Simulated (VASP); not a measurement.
TiO$_{2}$: optical-spectrum calculation (part 1 of 4)

- system: TiO$_{2}$ (12 atoms in the cell)
- method: Kohn-Sham DFT of a periodic cell, PBE, VASP PAW PBE potentials, recommended, no spin polarisation (VASP 6.6.1)

The structure derives from a Materials Project entry.

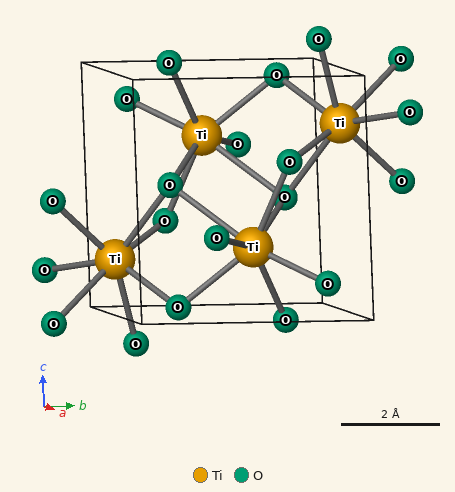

Figure 1. The structure (ball-and-stick view of the cell of the calculation, seen at an oblique angle; bonded neighbours outside the cell are drawn too).

INCAR:
```
PREC     = Accurate       # precision mode
ENCUT    = 520            # plane-wave cutoff, eV
EDIFF    = 1E-6           # SCF threshold, eV
ISMEAR   = 0              # smearing method
SIGMA    = 0.02           # smearing width, eV
LREAL    = False          # projectors in reciprocal space
LASPH    = True           # aspherical terms in the spheres
NELM     = 100            # most SCF steps
ALGO     = Normal         # electronic algorithm
ISIF     = 2              # what is computed and relaxed
LWAVE    = False          # write WAVECAR
LCHARG   = False          # write CHGCAR
GGA      = PE             # functional
LOPTICS  = True           # frequency-dependent dielectric function
NBANDS   = 72             # bands
NEDOS    = 1000           # points of the DOS
CSHIFT   = 0.1
```

KPOINTS:
```
Automatic mesh
0
Gamma
  5 5 5
```

POSCAR:
```
TiO2
1.0
    4.8126997814      0.0000000000      0.0000000000
    0.0000000000      4.8718844600      0.0000000000
   -0.8628854487      0.0000000000      4.9665942755
Ti O
4 8
Direct
    0.2774352600      0.0528083600      0.2131482700
    0.7225647400      0.5528083600      0.2868517300
    0.7225647400      0.9471916400      0.7868517300
    0.2774352600      0.4471916400      0.7131482700
    0.0638382200      0.1769655200      0.8515567400
    0.9361617800      0.6769655200      0.6484432600
    0.9361617800      0.8230344800      0.1484432600
    0.0638382200      0.3230344800      0.3515567400
    0.4453609900      0.7576317400      0.4667718600
    0.5546390100      0.2576317400      0.0332281400
    0.5546390100      0.2423682600      0.5332281400
    0.4453609900      0.7423682600      0.9667718600
```

Launch command:
```bash
cat potpaw_PBE.64/Ti_sv/POTCAR potpaw_PBE.64/O/POTCAR > POTCAR
mpirun -np 1 vasp_std > vasp.out
```

OSZICAR:
```
N       E                     dE             d eps       ncg     rms          rms(c)
DAV:   1     0.146895639405E+04    0.14690E+04   -0.45068E+04  5624   0.162E+03
DAV:   2     0.124912477470E+03   -0.13440E+04   -0.12154E+04  5760   0.514E+02
DAV:   3    -0.121907908705E+03   -0.24682E+03   -0.23596E+03  6912   0.210E+02
DAV:   4    -0.141229470519E+03   -0.19322E+02   -0.19247E+02  7848   0.572E+01
DAV:   5    -0.142153957721E+03   -0.92449E+00   -0.92384E+00  7944   0.106E+01    0.440E+01
DAV:   6    -0.108711221165E+03    0.33443E+02   -0.98337E+01  7904   0.825E+01    0.181E+01
DAV:   7    -0.107745230435E+03    0.96599E+00   -0.21445E+01  6328   0.357E+01    0.148E+01
DAV:   8    -0.107791306770E+03   -0.46076E-01   -0.14130E+00  6832   0.496E+00    0.132E+01
DAV:   9    -0.107875231914E+03   -0.83925E-01   -0.36535E+00  8400   0.161E+01    0.102E+01
DAV:  10    -0.107424756201E+03    0.45048E+00   -0.58958E-01  6464   0.433E+00    0.708E+00
DAV:  11    -0.107101878345E+03    0.32288E+00   -0.23738E-01  7936   0.300E+00    0.482E+00
DAV:  12    -0.107024922513E+03    0.76956E-01   -0.89526E-02  5960   0.123E+00    0.319E+00
DAV:  13    -0.106948519384E+03    0.76403E-01   -0.70647E-02  7704   0.129E+00    0.194E+00
DAV:  14    -0.106940334041E+03    0.81853E-02   -0.16184E-02  6128   0.554E-01    0.126E+00
DAV:  15    -0.106932270113E+03    0.80639E-02   -0.62130E-03  8112   0.367E-01    0.911E-01
DAV:  16    -0.106929682388E+03    0.25877E-02   -0.34750E-03  6008   0.252E-01    0.554E-01
DAV:  17    -0.106927378341E+03    0.23040E-02   -0.27738E-03  7376   0.232E-01    0.292E-01
DAV:  18    -0.106927126154E+03    0.25219E-03   -0.57425E-04  6656   0.899E-02    0.168E-01
DAV:  19    -0.106926936267E+03    0.18989E-03   -0.28791E-04  5976   0.649E-02    0.792E-02
DAV:  20    -0.106926911577E+03    0.24690E-04   -0.78112E-05  6352   0.323E-02    0.284E-02
DAV:  21    -0.106926907968E+03    0.36092E-05   -0.84949E-06  6496   0.106E-02    0.156E-02
DAV:  22    -0.106926907485E+03    0.48240E-06   -0.77283E-07  3144   0.368E-03
   1 F= -.10692691E+03 E0= -.10692691E+03  d E =-.845648E-15
 imaginary and real dielectric function
```

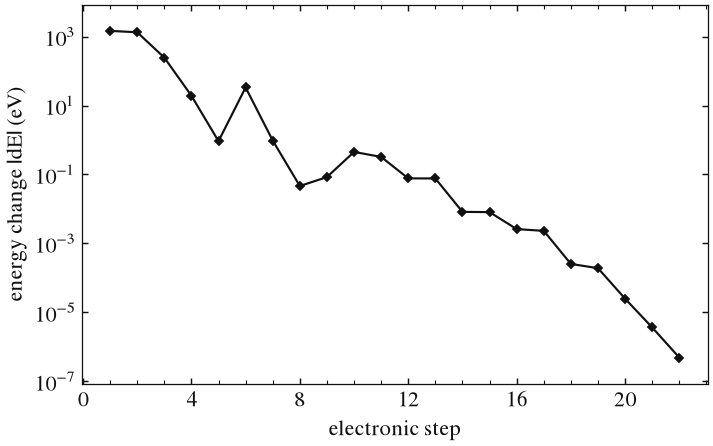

Figure 2. Convergence of the self-consistent field: energy change |dE| against the electronic step. It takes 22 electronic steps. The density is held fixed in the first few steps, and dE rises again when its update begins.

Parts of OUTCAR:
```
PREC = Accurate
   ENCUT = 520
   EDIFF = 1E-6
   ISMEAR = 0
   LREAL = False
   LASPH = True
   NELM = 100
   ISIF = 2
   GGA = PE

 ion  position               nearest neighbor table
   1  0.277  0.053  0.213-   8 1.88   7 1.97   9 2.00  10 2.00   5 2.03  11 2.12  12 2.20
   2  0.723  0.553  0.287-   7 1.88   8 1.97  10 2.00   9 2.00   6 2.03  12 2.12  11 2.20
   3  0.723  0.947  0.787-   6 1.88   5 1.97  11 2.00  12 2.00   7 2.03   9 2.12  10 2.20
   4  0.277  0.447  0.713-   5 1.88   6 1.97  12 2.00  11 2.00   8 2.03  10 2.12   9 2.20
   5  0.064  0.177  0.852-   4 1.88   3 1.97   1 2.03
   6  0.936  0.677  0.648-   3 1.88   4 1.97   2 2.03
   7  0.936  0.823  0.148-   2 1.88   1 1.97   3 2.03
   8  0.064  0.323  0.352-   1 1.88   2 1.97   4 2.03
   9  0.445  0.758  0.467-   1 2.00   2 2.00   3 2.12   4 2.20
  10  0.555  0.258  0.033-   2 2.00   1 2.00   4 2.12   3 2.20
  11  0.555  0.242  0.533-   3 2.00   4 2.00   1 2.12   2 2.20
  12  0.445  0.742  0.967-   4 2.00   3 2.00   2 2.12   1 2.20

  LATTYP: Found a simple monoclinic cell.
 ALAT       =     4.8126997814
 B/A-ratio  =     1.0122976045
 C/A-ratio  =     1.0474359860
 COS(beta)  =    -0.1711736391

  Lattice vectors:

 A1 = (   4.8126997814,   0.0000000000,   0.0000000000)
 A2 = (   0.0000000000,   4.8718844600,   0.0000000000)
 A3 = (  -0.8628854487,   0.0000000000,   4.9665942755)

Analysis of symmetry for initial positions (statically):
=====================================================================
 Subroutine PRICEL returns:
 Original cell was already a primitive cell.

 Routine SETGRP: Setting up the symmetry group for a
 simple monoclinic supercell.

 Subroutine GETGRP returns: Found  4 space group operations
 (whereof  2 operations were pure point group operations)
 out of a pool of  4 trial point group operations.

The static configuration has the point symmetry S_2 .
 The point group associated with its full space group is C_2h.

Analysis of symmetry for dynamics (positions and initial velocities):
=====================================================================
 Subroutine PRICEL returns:
 Original cell was already a primitive cell.

 Routine SETGRP: Setting up the symmetry group for a
 simple monoclinic supercell.

 Subroutine GETGRP returns: Found  4 space group operations
 (whereof  2 operations were pure point group operations)
 out of a pool of  4 trial point group operations.

The dynamic configuration has the point symmetry S_2 .
 The point group associated with its full space group is C_2h.

 Subroutine INISYM returns: Found  4 space group operations
 (whereof  2 operations are pure point group operations),
 and found     1 'primitive' translations

----------------------------------------------------------------------------------------

                                     Primitive cell

  volume of cell :     116.4513

  direct lattice vectors                    reciprocal lattice vectors
     4.812699781  0.000000000  0.000000000     0.207783582  0.000000000  0.036099874
     0.000000000  4.871884460  0.000000000     0.000000000  0.205259383  0.000000000
    -0.862885449  0.000000000  4.966594276     0.000000000  0.000000000  0.201345217

  length of vectors
     4.812699781  4.871884460  5.040994941     0.210896225  0.205259383  0.201345217

  position of ions in fractional coordinates (direct lattice)
     0.277435260  0.052808360  0.213148270
     0.722564740  0.552808360  0.286851730
     0.722564740  0.947191640  0.786851730
     0.277435260  0.447191640  0.713148270
     0.063838220  0.176965520  0.851556740
     0.936161780  0.676965520  0.648443260
     0.936161780  0.823034480  0.148443260
     0.063838220  0.323034480  0.351556740
     0.445360990  0.757631740  0.466771860
     0.554639010  0.257631740  0.033228140
     0.554639010  0.242368260  0.533228140
     0.445360990  0.742368260  0.966771860

  ion indices of the primitive-cell ions
   primitive index   ion index
                 1           1
                 2           2
                 3           3
                 4           4
                 5           5
                 6           6
                 7           7
                 8           8
                 9           9
                10          10
                11          11
                12          12

----------------------------------------------------------------------------------------

 KPOINTS: Automatic mesh

Automatic generation of k-mesh.
 Grid dimensions read from file:
 generate k-points for:    5    5    5

 Generating k-lattice:

  Cartesian coordinates                     Fractional coordinates (reciprocal lattice)
     0.041556716  0.000000000  0.007219975     0.200000000  0.000000000  0.000000000
     0.000000000  0.041051877  0.000000000     0.000000000  0.200000000  0.000000000
     0.000000000  0.000000000  0.040269043     0.000000000  0.000000000  0.200000000

  Length of vectors
     0.042179245  0.041051877  0.040269043

  Shift w.r.t. Gamma in fractional coordinates (k-lattice)
     0.000000000  0.000000000  0.000000000

 Subroutine IBZKPT returns following result:
 ===========================================

 Found     39 irreducible k-points:

 Following reciprocal coordinates:
            Coordinates               Weight
  0.000000  0.000000  0.000000      1.000000
  0.200000  0.000000  0.000000      2.000000
  0.400000  0.000000 -0.000000      2.000000
  0.000000  0.200000  0.000000      2.000000
  0.200000  0.200000  0.000000      4.000000
  0.400000  0.200000 -0.000000      4.000000
  0.000000  0.400000  0.000000      2.000000
  0.200000  0.400000  0.000000      4.000000
  0.400000  0.400000 -0.000000      4.000000
  0.000000  0.000000  0.200000      2.000000
  0.200000  0.000000  0.200000      2.000000
  0.400000  0.000000  0.200000      2.000000
 -0.400000  0.000000  0.200000      2.000000
 -0.200000  0.000000  0.200000      2.000000
  0.000000  0.200000  0.200000      4.000000
  0.200000  0.200000  0.200000      4.000000
  0.400000  0.200000  0.200000      4.000000
 -0.400000  0.200000  0.200000      4.000000
 -0.200000  0.200000  0.200000      4.000000
  0.000000  0.400000  0.200000      4.000000
  0.200000  0.400000  0.200000      4.000000
  0.400000  0.400000  0.200000      4.000000
 -0.400000  0.400000  0.200000      4.000000
 -0.200000  0.400000  0.200000      4.000000
 [... further k-points ...]
   k-points           NKPTS =     39   k-points in BZ     NKDIM =     39   number of bands    NBANDS=     72
   number of dos      NEDOS =   1000   number of ions     NIONS =     12
   total plane-waves  NPLWV =  51840
   dimension x,y,z NGX =    36 NGY =   36 NGZ =   40
   dimension x,y,z NGXF=    72 NGYF=   72 NGZF=   80
   ions per type =               4   8
   NGX,Y,Z   is equivalent  to a cutoff of  12.44, 12.28, 13.19 a.u.
   NGXF,Y,Z  is equivalent  to a cutoff of  24.87, 24.57, 26.38 a.u.
 SYSTEM =  unknown system
   PREC   = accura    normal or accurate (medium, high low for compatibility)
   ISTART =      0    job   : 0-new  1-cont  2-samecut
   ICHARG =      2    charge: 1-file 2-atom 10-const
   ISPIN  =      1    spin polarized calculation?
   LNONCOLLINEAR =      F non collinear calculations
   LSORBIT =      F    spin-orbit coupling
   LASPH  =      T    aspherical Exc in radial PAW
   ENCUT  =  520.0 eV  38.22 Ry    6.18 a.u.   8.95  9.06  9.37*2*pi/ulx,y,z
   NELM   =    100;   NELMIN=  2; NELMDL= -5     # of ELM steps
   EDIFF  = 0.1E-05   stopping-criterion for ELM
   LREAL  =      F    real-space projection
   EDIFFG = 0.1E-04   stopping-criterion for IOM
   NSW    =      0    number of steps for IOM
   IBRION =     -1    ionic relax: 0-MD 1-quasi-New 2-CG
   NFREE  =      0    steps in history (QN), initial steepest desc. (CG)
   ISIF   =      2    stress and relaxation
   ISYM   =      2    0-nonsym 1-usesym 2-fastsym
   POTIM  = 0.5000    time-step for ionic-motion
   TEBEG  =    0.0;   TEEND  =   0.0 temperature during run
   PSTRESS=    0.0 pullay stress
   NELECT =      96.0000    total number of electrons
   NUPDOWN=      -1.0000    fix difference up-down
   EMIN   =  10.00;   EMAX   =-10.00  energy-range for DOS
   EFERMI =   0.00;   METHOD = LEGACY
   ISMEAR =     0;   SIGMA  =   0.02  broadening in eV -4-tet -1-fermi 0-gaus
   EFERMI_NEDOS =   21; number of points for ismear=-14 and -15
   IALGO  =     38    algorithm
   IMIX   =      4    mixing-type and parameters
     AMIX     =   0.40;   BMIX     =  1.00
     AMIX_MAG =   1.60;   BMIX_MAG =  1.00
  volume/ion in A,a.u.               =       9.70        65.49
  Fermi-wavevector in a.u.,A,eV,Ry     =   1.535031  2.900788 32.059674  2.356320
  Thomas-Fermi vector in A             =   2.641876
   LORBIT       =      0    0 simple, 1 ext, 2 COOP (PROOUT), +10 PAW based schemes
   GGA     = PE    functional components
   LHFCALC =     F    Hartree Fock is set to
   AEXX    =    0.0000 exact exchange contribution
   IVDW    =     0    specifies the selected vdW correction
   LEPSILON=     F    determine dielectric tensor
   LRPA    =     F    only Hartree local field effects (RPA)
 non-spin polarized calculation
 Gauss-broadening in eV      SIGMA  =   0.02
  energy-cutoff  :      520.00
  volume of cell :      116.45
 maximum number of plane-waves:      3155
   NGX = 17   NGY = 19   NGZ = 19

 number of electron      95.9999990 magnetization

 Free energy of the ion-electron system (eV)
  ---------------------------------------------------
  ext. energy  EPLUGINS =         0.00000000
  ---------------------------------------------------
  free energy    TOTEN  =      -106.92690749 eV

  energy without entropy =     -106.92690749  energy(sigma->0) =     -106.92690749

 E-fermi :   5.7644     XC(G=0): -11.8611     alpha+bet :-14.7935

 val. band max:        5.6636457726   @ k =   0.0000   0.0000   0.0000
 cond. band min:       7.9832153624   @ k =   0.4000   0.0000   0.2000
 fundamental gap:      2.3195695897
 Fermi energy:         5.7644425062

 k-point     1 :       0.0000    0.0000    0.0000
  band No.  band energies     occupation
      1     -51.0168      2.00000
      2     -50.9806      2.00000
      3     -50.9796      2.00000
      4     -50.9780      2.00000
      5     -27.4440      2.00000
      6     -27.4192      2.00000
      7     -27.3882      2.00000
      8     -27.3191      2.00000
      9     -27.2579      2.00000
     10     -27.2172      2.00000
     11     -27.2060      2.00000
     12     -27.1878      2.00000
     13     -27.1775      2.00000
     14     -27.1640      2.00000
     15     -27.1145      2.00000
     16     -27.0932      2.00000
     17     -12.9085      2.00000
     18     -11.2830      2.00000
     19     -11.1948      2.00000
     20     -10.9316      2.00000
     21     -10.8778      2.00000
     22     -10.8719      2.00000
     23     -10.8361      2.00000
     24     -10.5971      2.00000
     25      -0.0652      2.00000
     26      -0.0493      2.00000
     27       0.5729      2.00000
     28       0.7058      2.00000
     29       0.7095      2.00000
     30       0.8982      2.00000
     31       1.5559      2.00000
     32       2.1271      2.00000
     33       2.1463      2.00000
     34       2.3013      2.00000
     35       2.4645      2.00000
     36       2.6629      2.00000
     37       3.2134      2.00000
     38       3.5660      2.00000
     39       3.6032      2.00000
     40       3.6754      2.00000
     41       3.8979      2.00000
     42       4.3972      2.00000
     43       4.4199      2.00000
     44       4.5784      2.00000
     45       5.0056      2.00000
     46       5.1083      2.00000
     47       5.6540      2.00000
     48       5.6636      2.00000
     49       8.0910      0.00000
     50       8.1898      0.00000
     51       8.5589      0.00000
     52       8.6654      0.00000
     53       8.8351      0.00000
     54       8.9490      0.00000
     55       9.1901      0.00000
     56       9.4453      0.00000
     57       9.5806      0.00000
     58       9.8200      0.00000
     59      10.2468      0.00000
     60      10.2479      0.00000
```

The VASP run behind this (12 atoms in its input) took 5.5 min on one MPI rank of Intel Xeon Platinum 8375C (Ice Lake). The host was shared with other jobs.
